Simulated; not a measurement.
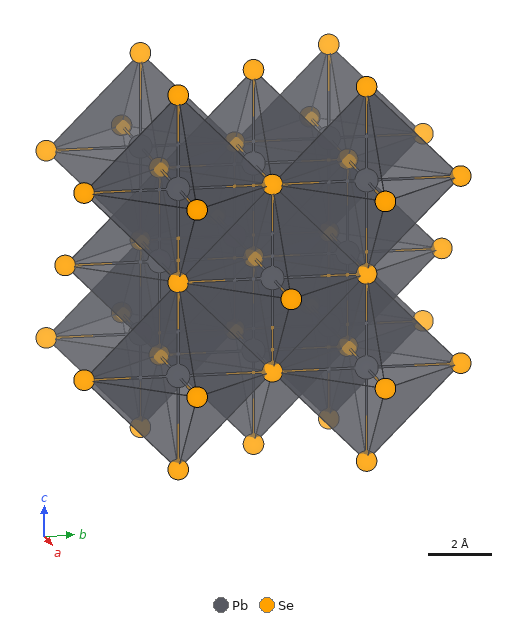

**Figure 1.** The input geometry (polyhedral view of the cell 4 times as large as that of the calculation, set on its symmetry axes, seen slightly off an axis; polyhedra are completed across the faces of the cell).

## Band-structure calculation of PbSe

System: PbSe (Fm-3m, 2 atoms in the cell).
Method: DFT, PBEsol, PAW with the program's default frozen-core files, scalar-relativistic, no spin polarisation.

The structure derives from an entry of the Crystallography Open Database. It belongs to a series of runs on one base structure; here: PAW files in place of LAPW.

**The program's output**
```
Pb: output.efg is read without spin–orbit coupling, which moves field gradients at and beside such atoms by some per cent and up to a factor of two; PAW files take it under magnetization.noncollinear and magnetization.spin_orbit
Engine: dft, aarch64-unknown-linux-gnu
Pseudopotentials: kind: paw
Pseudopotential: Pb, paw, valence charge 14, recommended cutoff 420 eV (normal), Pb.paw
Pseudopotential: Se, paw, valence charge 16, recommended cutoff 420 eV (normal), Se.paw
Functional definition: PBEsol
  exchange = pbesol_x
  correlation = pbesol_c
Crystal: 2 atoms, lattice volume = 57.426 Å³
Basis set: ecut = 420 eV, 1139 PW (Γ), exchange–correlation on 60×60×60 points (8 copies of the dense FFT grid, shifted against one another)
Bands: 19, of which v1, the nominal top of the filled ones, is band 15 counted from 1 (14 counted from 0)
Symmetry: 48 space group operations
Space group: Fm-3m (ITA 225), of the structure as read, at distance tolerance 3.9e-5 Å
k-points: 35 of 729
Non-local potential: Pb, projectors of the file, l = 0: 2, l = 1: 2, l = 2: 2, l = 3: 2
Non-local potential: Se, projectors of the file, l = 0: 2, l = 1: 2, l = 2: 3, l = 3: 1
PAW form: soft (Blöchl's): semilocal exchange-correlation on the pseudo side does not see the compensation charge
PAW frozen core: Pb, regenerated for the run's functional, and the local potential with it (the file was generated under x = pbe(κ = 0.804, μ = 0.2195149727645171), c = pbe(β = 0.06672455060314922))
PAW frozen core: Se, regenerated for the run's functional, and the local potential with it (the file was generated under x = pbe(κ = 0.804, μ = 0.2195149727645171), c = pbe(β = 0.06672455060314922))
PAW one-centre angular grid: Pb, 590 points (default); XC on 64 Gauss nodes
PAW one-centre angular grid: Se, 590 points (default); XC on 64 Gauss nodes
Initial density: superposition of atomic densities (neutral atoms: chi_scale 0, normalization atom), corrected by the library's trained network
Initial wavefunctions: pseudopotential atomic-orbital guess
Functional: x = pbesol(κ = 0.804, μ = 0.12345679012345678), c = pbesol(β = 0.046)
SCF iter   1: F=—  HF=-17180.217734 eV  |F-HF|=—  |Δ(HF+E_count)|=         —  Δρ=2.42e-3  dr2=6.45e-3  ethr=1.77e-3  ⟨swp⟩=6.4  Hψ=3216  notcnv=0
preconditioner: auto → none  [insulator: Δε(μ)=0.634 eV  Ē_g=15.209 eV  σ=0.010 eV  W_gap=1.00  n_scr=14 (ndim 8)  ℏωp=21.9 eV  f_vac=0.020  D(μ)=0.00/eV (n_scr^D=0)  ε∞_Penn≈3.1]
SCF iter   2: F=—  HF=-17180.215158 eV  |F-HF|=—  |Δ(HF+E_count)|=   2.58e-3  Δρ=1.13e-3  dr2=8.73e-4  ethr=2.15e-5  ⟨swp⟩=2.7  Hψ=1313  notcnv=0
SCF iter   3: F=—  HF=-17180.214898 eV  |F-HF|=—  |Δ(HF+E_count)|=   2.60e-4  Δρ=3.51e-4  dr2=5.16e-5  ethr=2.91e-6  ⟨swp⟩=3.0  Hψ=1318  notcnv=0
SCF iter   4: F=—  HF=-17180.214909 eV  |F-HF|=—  |Δ(HF+E_count)|=   1.16e-5  Δρ=1.20e-4  dr2=3.93e-6  ethr=1.72e-7  ⟨swp⟩=2.9  Hψ=1197  notcnv=0
SCF iter   5: F=—  HF=-17180.214912 eV  |F-HF|=—  |Δ(HF+E_count)|=   2.83e-6  Δρ=2.33e-5  dr2=2.90e-7  ethr=1.31e-8  ⟨swp⟩=2.0  Hψ=1186  notcnv=0
SCF iter   6: F=-17180.214912 eV  HF=-17180.214912 eV  |F-HF|=1.69e-8  |Δ(HF+E_count)|=   2.41e-7  Δρ=5.22e-6  dr2=1.38e-8  ethr=3.33e-10  ⟨swp⟩=9.1  Hψ=4760  notcnv=0
SCF 1 converged in 6 iterations: F = -17180.214912 eV  dr2 = 1.38e-8
  Residual-converged pass: ⟨swp⟩=1.1  Hψ=808  notcnv=0  max |occ|·‖R‖ = 7.0e-9 eV (tolerance 1.0e-8 eV)  dr2=1.38e-8  dr2_onsite=1.12e-8  max |Δocc| = 2.7e-24
  greatest PAW one-centre occupation: 1.000 electrons in one spin orbital (limit 2), on the Se atom at site 1 (counted from 0), in its partial waves of l = 2
NSCF: frozen V_eff on 99 k-points
SCF converged after 6 iterations
Free energy (F): -17180.214912 eV
Harris-Foulkes:  -17180.214912 eV  (|F-HF|=1.69e-8)
Internal energy: -17180.214912 eV  (E = F + TS)
E sigma→0 (E₀):  -17180.214912 eV
Fermi energy:    8.969135 eV
--- Per-component energies (eV) ---
  E_band       = -430.420513
  E_kinetic    = 405.890092
  E_local      = -3533.622203  (includes V_loc(G=0)·N_el)
  E_nonlocal   = -240.719203
  E_hartree    = 1641.643163
  E_xc         = -322.822432
  E_vxc        = -231.276396  (∫ρ·V_xc dr)
  E_paw        = -12121.422421  (= ΣΔE_a)
  E_vpaw       = -113.984780  (= ΣTr[D̂ρ^β])
  E_aug_tail   = -0.000506  (compensation charges beyond the density's cutoff)
  E_ewald      = -3010.231968
  E_core_change = 1.070567  (= ΣΔE_core)
  E_smearing   = -0.000000  (= −TS)
  E_closure    = 0.000000  (closes the sum)
  Σ components = -17180.214912   (vs F -17180.214912, Δ=0.00e0)
--- Forces (eV/Å), atoms counted from 1 ---
  atom   1  Pb    -0.00000000     0.00000000     0.00000000
  atom   2  Se     0.00000000    -0.00000000     0.00000000
  max |Σ_I F_I| component: 1.58e-30 eV/Å
--- Stress (GPa, compression-positive) ---
       -0.580836       0.000000       0.000000
       -0.000000      -0.580836       0.000000
        0.000000       0.000000      -0.580836
  P = ⅓ Tr σ = -0.5808 GPa (-5.808 kbar)
--- PAW observables at the nuclei: V_zz in 10²¹ V/m², potentials from the cell's mean, atoms counted from 1 ---
  atom   1  Pb V_zz =    -0.000000   η = 0.0000   by run symmetry: forbidden
            electrostatic potential = -17478.273232 V   contact ρ = 16511955.492891 e/Å³
  atom   2  Se V_zz =    -0.000000   η = 0.0000   by run symmetry: forbidden
            electrostatic potential = -4712.577691 V   contact ρ = 262402.231915 e/Å³
--- Band table (eV; the first three rows and the last of 35) ---
  k-point 0: bands = ["-38.4356", "-38.4356", "-38.4333", "-38.4333", "-38.4333", "-7.9134", "-7.9134", "-7.9134", "-7.9124", "-7.9124", "-4.7534", "2.5167", "6.9778", "6.9778", "6.9778", "13.5201", "13.5201", "13.5201", "15.3017"]
  k-point 1: bands = ["-38.4356", "-38.4356", "-38.4332", "-38.4332", "-38.4332", "-7.9155", "-7.9155", "-7.9129", "-7.9093", "-7.9093", "-4.6593", "2.2024", "7.0101", "7.0101", "7.1969", "12.6109", "12.9627", "12.9627", "15.1083"]
  k-point 2: bands = ["-38.4356", "-38.4356", "-38.4332", "-38.4332", "-38.4332", "-7.9228", "-7.9228", "-7.9119", "-7.8994", "-7.8994", "-4.3953", "1.4681", "7.1058", "7.1058", "7.6660", "11.2525", "11.9627", "11.9627", "15.1550"]
  k-point 34: bands = ["-38.4356", "-38.4356", "-38.4332", "-38.4332", "-38.4331", "-8.0031", "-7.9135", "-7.9062", "-7.8945", "-7.8694", "-3.3148", "0.7759", "4.6743", "4.7870", "7.9479", "10.7552", "13.5195", "13.7616", "16.0583"]
--- Löwdin populations: 2 sites ---
  site symbol       q [e]
     0     Pb     13.5846
     1     Se     16.3603
  spilling = 0.001837 (of n_electrons = 30.000000)
--- Bader charges: 2 sites ---
  site symbol  charge [e]  shift [e]
     0     Pb      0.8453     0.0000
     1     Se     -0.8453     0.0000
  estimated error of the sums over rays = 3.0e-4 e
```

**File bader_charges.tsv**
```
# site	symbol	x_ang	y_ang	z_ang	partial_charge_e	electrons	volume_ang3	relative_density_drop	shared_charge_e	partial_wave_shift_e
# quadrature_error_electrons = 3.0e-4
0	Pb	0.0000	0.0000	0.0000	0.84528	81.15472	26.12	-	0.84528	0.00000
1	Se	3.0622	3.0622	3.0622	-0.84528	34.84528	31.31	-	-0.84528	0.00000
```

**File dos.tsv**
```
# E-E_F[eV]	g_bin_mean(E)[states/eV]	N(E)
# format = dft-dos/2
# fermi_ev = 8.969135
# fermi_mp_grid = 9 9 9
# fermi_mp_shift = 0 0 0
# g_bin_mean(E): the states in a bin one row spacing wide, centred on E, divided by that spacing. States that the method places at a single energy (under output.dos.method: tetrahedron, those of a tetrahedron whose four corners have one energy) are counted whole in the row whose bin holds that energy (on the edge of two bins, in the lower row). The sum of g_bin_mean over a run of rows, times the row spacing, is the number of states from half a spacing under the first of them to half a spacing over the last (a plain sum, not the trapezoid rule).
-14.000000	0.000000e0	2.000000e1
-13.800000	5.594232e-4	2.000000e1
-13.600000	2.199060e-1	2.001492e1
-13.400000	4.653837e-1	2.008618e1
-13.200000	6.758351e-1	2.019887e1
-13.000000	9.527044e-1	2.035943e1
-12.800000	1.438910e0	2.058677e1
-12.600000	2.517561e0	2.098685e1
-12.400000	3.230032e0	2.154134e1
-12.200000	4.991084e-1	2.200000e1
-12.000000	0.000000e0	2.200000e1
-11.800000	0.000000e0	2.200000e1
-11.600000	0.000000e0	2.200000e1
-11.400000	0.000000e0	2.200000e1
-11.200000	0.000000e0	2.200000e1
-11.000000	0.000000e0	2.200000e1
-10.800000	0.000000e0	2.200000e1
-10.600000	0.000000e0	2.200000e1
-10.400000	0.000000e0	2.200000e1
-10.200000	0.000000e0	2.200000e1
-10.000000	0.000000e0	2.200000e1
-9.800000	0.000000e0	2.200000e1
-9.600000	0.000000e0	2.200000e1
-9.400000	0.000000e0	2.200000e1
-9.200000	0.000000e0	2.200000e1
-9.000000	0.000000e0	2.200000e1
-8.800000	4.502687e-1	2.202827e1
-8.600000	1.247840e0	2.219018e1
-8.400000	2.265793e0	2.255620e1
-8.200000	2.189900e0	2.302773e1
-8.000000	1.434584e0	2.338274e1
-7.800000	1.193046e0	2.365269e1
-7.600000	5.011820e-1	2.381836e1
-7.400000	2.899316e-1	2.388839e1
-7.200000	1.873578e-1	2.393499e1
-7.000000	1.312431e-1	2.396635e1
-6.800000	8.594906e-2	2.398774e1
-6.600000	2.274182e-2	2.399903e1
-6.400000	1.621487e-4	2.400000e1
-6.200000	0.000000e0	2.400000e1
-6.000000	0.000000e0	2.400000e1
-5.800000	0.000000e0	2.400000e1
-5.600000	0.000000e0	2.400000e1
-5.400000	0.000000e0	2.400000e1
-5.200000	0.000000e0	2.400000e1
-5.000000	1.047356e-1	2.400314e1
-4.800000	3.368326e-1	2.404590e1
-4.600000	4.807104e-1	2.413160e1
-4.400000	6.272169e-1	2.424249e1
-4.200000	8.611333e-1	2.438823e1
-4.000000	8.897201e-1	2.457169e1
-3.800000	9.743734e-1	2.475129e1
-3.600000	1.248332e0	2.497432e1
-3.400000	1.587702e0	2.525342e1
-3.200000	1.901982e0	2.560499e1
-3.000000	1.840568e0	2.599106e1
-2.800000	1.802577e0	2.634744e1
-2.600000	1.853508e0	2.671364e1
-2.400000	1.978530e0	2.709584e1
-2.200000	2.097329e0	2.751133e1
-2.000000	2.122031e0	2.793371e1
-1.800000	1.840420e0	2.833103e1
-1.600000	1.260597e0	2.865798e1
-1.400000	1.105655e0	2.886377e1
-1.200000	1.704004e0	2.912516e1
-1.000000	2.006033e0	2.955113e1
-0.800000	1.034366e0	2.985168e1
-0.600000	3.051392e-1	2.997531e1
-0.400000	3.650478e-2	2.999899e1
-0.200000	0.000000e0	3.000000e1
0.000000	0.000000e0	3.000000e1
0.200000	0.000000e0	3.000000e1
0.400000	2.916296e-2	3.000097e1
0.600000	1.307175e-1	3.001579e1
0.800000	3.288988e-1	3.005685e1
1.000000	6.147160e-1	3.015385e1
1.200000	7.680372e-1	3.029290e1
1.400000	1.243173e0	3.048968e1
1.600000	1.051937e0	3.072567e1
1.800000	1.407366e0	3.097844e1
2.000000	1.345128e0	3.124908e1
2.200000	1.353106e0	3.151969e1
2.400000	1.335660e0	3.178799e1
2.600000	1.343806e0	3.205577e1
2.800000	1.336720e0	3.232404e1
3.000000	1.349215e0	3.259210e1
3.200000	1.382500e0	3.286446e1
3.400000	1.448260e0	3.314692e1
3.600000	1.810434e0	3.345880e1
3.800000	1.739520e0	3.382571e1
4.000000	3.042707e0	3.427797e1
4.200000	2.294378e0	3.486905e1
4.400000	1.329441e0	3.521906e1
4.600000	1.068334e0	3.544556e1
4.800000	9.243167e-1	3.564808e1
5.000000	8.473303e-1	3.581786e1
5.200000	9.715977e-1	3.599818e1
5.400000	6.720052e-1	3.617309e1
5.600000	8.811240e-1	3.631253e1
5.800000	1.002120e0	3.651418e1
6.000000	9.495107e-1	3.670551e1
6.200000	8.758884e-1	3.689353e1
6.400000	7.764364e-1	3.705374e1
6.600000	7.922953e-1	3.720865e1
6.800000	8.965781e-1	3.737428e1
7.000000	1.144303e0	3.757683e1
7.200000	5.605611e-1	3.775634e1
7.400000	4.375576e-1	3.785642e1
7.600000	3.021174e-1	3.793075e1
7.800000	1.521939e-1	3.797654e1
8.000000	6.084736e-2	3.800000e1
```

**File populations.tsv**
```
# site	symbol	l	j	q
# orbitals = lowdin
# n_electrons = 30.000000
# spilling = 0.001837
0	Pb	0_6S	-	1.940164
0	Pb	1_6P	-	1.647605
0	Pb	2_5D	-	9.996869
1	Se	0_4S	-	1.820136
1	Se	1_4P	-	4.540311
1	Se	2_3D	-	9.999819
```

**File rho_z.tsv**
```
# z_ang	rho[e/angstrom^3]
# format = dft-planar-average/11
# lattice	0.000000000	3.062150000	3.062150000
# lattice	3.062150000	0.000000000	3.062150000
# lattice	3.062150000	3.062150000	0.000000000
# sites	2
# site	82	0.000000000	0.000000000	0.000000000
# site	34	3.062150000	3.062150000	3.062150000
0.000000	7.129958e-1
0.144351	6.876255e-1
0.288702	6.192450e-1
0.433053	5.268076e-1
0.577405	4.306113e-1
0.721756	3.460972e-1
0.866107	2.834443e-1
1.010458	2.462597e-1
1.154809	2.331153e-1
1.299160	2.451229e-1
1.443511	2.925001e-1
1.587862	3.971219e-1
1.732214	5.855962e-1
1.876565	8.539784e-1
2.020916	1.117068e0
2.165267	1.230130e0
2.309618	1.117068e0
2.453969	8.539784e-1
2.598320	5.855962e-1
2.742672	3.971219e-1
2.887023	2.925001e-1
3.031374	2.451229e-1
3.175725	2.331153e-1
3.320076	2.462597e-1
3.464427	2.834443e-1
3.608778	3.460972e-1
3.753130	4.306113e-1
3.897481	5.268076e-1
4.041832	6.192450e-1
4.186183	6.876255e-1
```

**File v_z.tsv**
```
# z_ang	v_es[eV]	v_tot[eV]
# format = dft-planar-average/11
# xc	pbesol
# density_cutoff_ev	1680
# datasets	Pb=:simpson_from_first_knot:soft:shift=-1150160	Se=:simpson_from_first_knot:soft:shift=-935943
# lattice	0.000000000	3.062150000	3.062150000
# lattice	3.062150000	0.000000000	3.062150000
# lattice	3.062150000	3.062150000	0.000000000
# sites	2
# site	82	0.000000000	0.000000000	0.000000000
# site	34	3.062150000	3.062150000	3.062150000
0.000000	2.479598e0	-8.033146e0
0.144351	2.536748e0	-7.937938e0
0.288702	2.728534e0	-7.632644e0
0.433053	3.103846e0	-7.075452e0
0.577405	3.718107e0	-6.231825e0
0.721756	4.594344e0	-5.114028e0
0.866107	5.660283e0	-3.838430e0
1.010458	6.644488e0	-2.710860e0
1.154809	7.240144e0	-2.042439e0
1.299160	7.401229e0	-1.869173e0
1.443511	7.343240e0	-1.978442e0
1.587862	7.321265e0	-2.115012e0
1.732214	7.371353e0	-2.215654e0
1.876565	7.427828e0	-2.303665e0
2.020916	7.469014e0	-2.364046e0
2.165267	7.483375e0	-2.385928e0
2.309618	7.469014e0	-2.364046e0
2.453969	7.427828e0	-2.303665e0
2.598320	7.371353e0	-2.215654e0
2.742672	7.321265e0	-2.115012e0
2.887023	7.343240e0	-1.978442e0
3.031374	7.401229e0	-1.869173e0
3.175725	7.240144e0	-2.042439e0
3.320076	6.644488e0	-2.710860e0
3.464427	5.660283e0	-3.838430e0
3.608778	4.594344e0	-5.114028e0
3.753130	3.718107e0	-6.231825e0
3.897481	3.103846e0	-7.075452e0
4.041832	2.728534e0	-7.632644e0
4.186183	2.536748e0	-7.937938e0
```

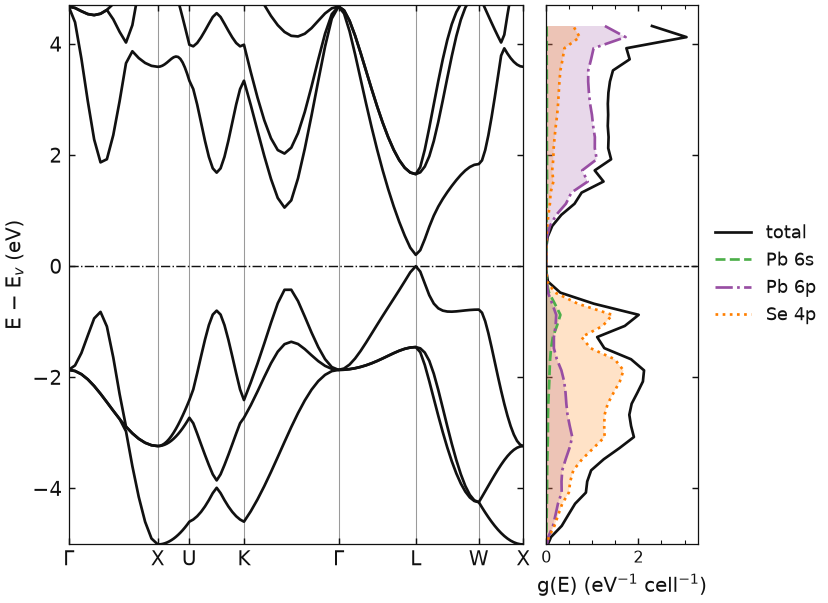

**Figure 2.** Band structure along Γ–X–U–K–Γ–L–W–X and density of states (projected on Löwdin-orthogonalised atomic shells), with energies from the valence-band top. There is a gap of 0.20 eV on this path, direct, at L.

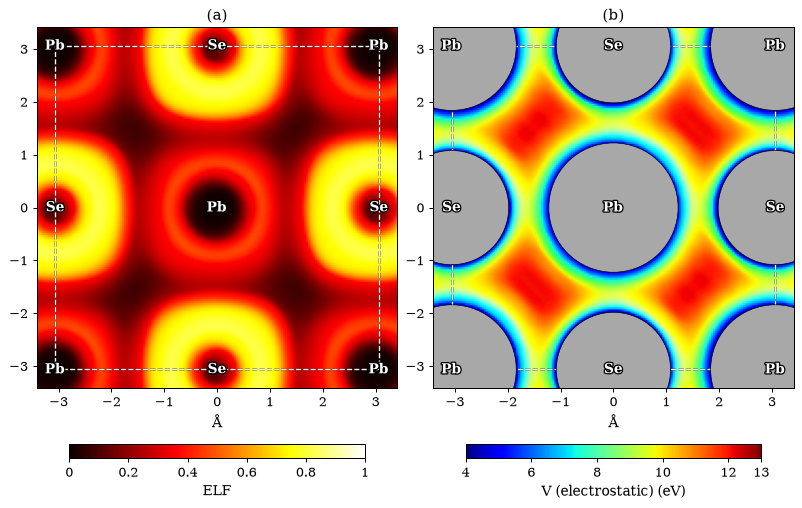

**Figure 3.** (a) ELF; (b) electrostatic potential energy of an electron on the (100) plane of the conventional cell. Grey discs, where drawn, cover atomic cores. The section cuts through Pb and Se sites. Pb–Se (3.06 Å): the ELF peaks at about 0.80 in the valence shell of Se, 0.8 Å from its nucleus, and drops to about 0.25 between the two atoms. Outside the cores the potential energy rises away from the atoms and is highest about 2.0 Å from the nearest atoms; outside the discs it spans about 8 eV, and its zero is arbitrary. The plotted fields are those of the smooth pseudo-waves, so they aren't physical inside the PAW spheres.

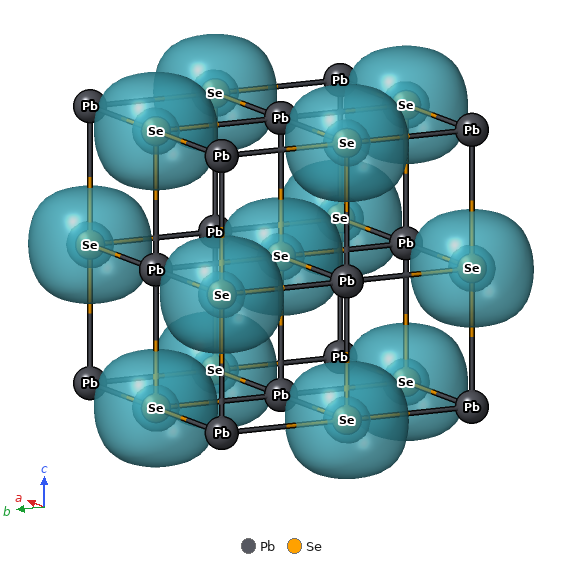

**Figure 4.** Isosurface of the electron localisation function at 0.6 (cyan), seen at an oblique angle. Only the valence region is drawn (cores and ρ < 0.01 e/Å³ removed). Sticks mark near contacts. The outline is the cell set on symmetry axes. Profiles from the grid: Pb–Se (3.06 Å): the ELF peaks at about 0.80 in the valence shell of Se, 0.8 Å from its nucleus, and drops to about 0.25 between the two atoms.

This output came from the following input.

**Input file**
```yaml
crystal:
  lattice:
    - [0.0, 3.06215, 3.06215]
    - [3.06215, 0.0, 3.06215]
    - [3.06215, 3.06215, 0.0]
  atoms:
    - { symbol: Pb, position: [0.0, 0.0, 0.0] }
    - { symbol: Se, position: [0.5, 0.5, 0.5] }
kpoints:
  mp_grid: { grid: [9, 9, 9] }
  band_path:
    path:
      - [0.0, 0.0, 0.0]
      - [0.5, 0.0, 0.5]
      - [0.625, 0.25, 0.625]
      - [0.375, 0.375, 0.75]
      - [0.0, 0.0, 0.0]
      - [0.5, 0.5, 0.5]
      - [0.5, 0.25, 0.75]
      - [0.5, 0.0, 0.5]
    npoints: 14
scf:
  occupations: { method: fermi_dirac, width: 0.01 }
hamiltonian:
  xc: pbesol
  pseudopotentials: { kind: paw }
output:
  forces: true
  stress: true
  eigenvalues: true
  efg: { contact_densities: true }
  populations: true
  bader: true
  dos: { projected: true, de: 0.2, e_range: [-14, 8] }
  write_density: true
  write_potential: true
  elf: true
  volumetric_format: npy
```

Run as:
```bash
dft run input.yaml --threads 1 --pin off --max-ram 3072MiB --backend cpu --events-out ev --progress --plain --runs-dir out
```

**Summary**

| quantity | value |
| --- | --- |
| outcome | converged |
| space group (tolerance 0.01 Å) | Fm-3m (225) |
| electrons treated | 30 |
| free energy | −17180.2149 eV |
| Fermi energy | 8.969 eV |
| gap on the k-point mesh | 0.65 eV |
| pressure | −0.58 GPa |
| field gradient V_zz (10²¹ V/m²) | zero at all sites |
| largest force (length of the vector) | under 0.001 eV/Å |
| hardware | 1 thread of Arm Neoverse V2, 24 GiB of memory available, shared host |
| wall time | 11 s |
| peak memory | 0.42 GiB |

**Remarks**

The program warns: the field gradients leave out spin–orbit coupling. Spin–orbit coupling is left out, which matters for Pb.
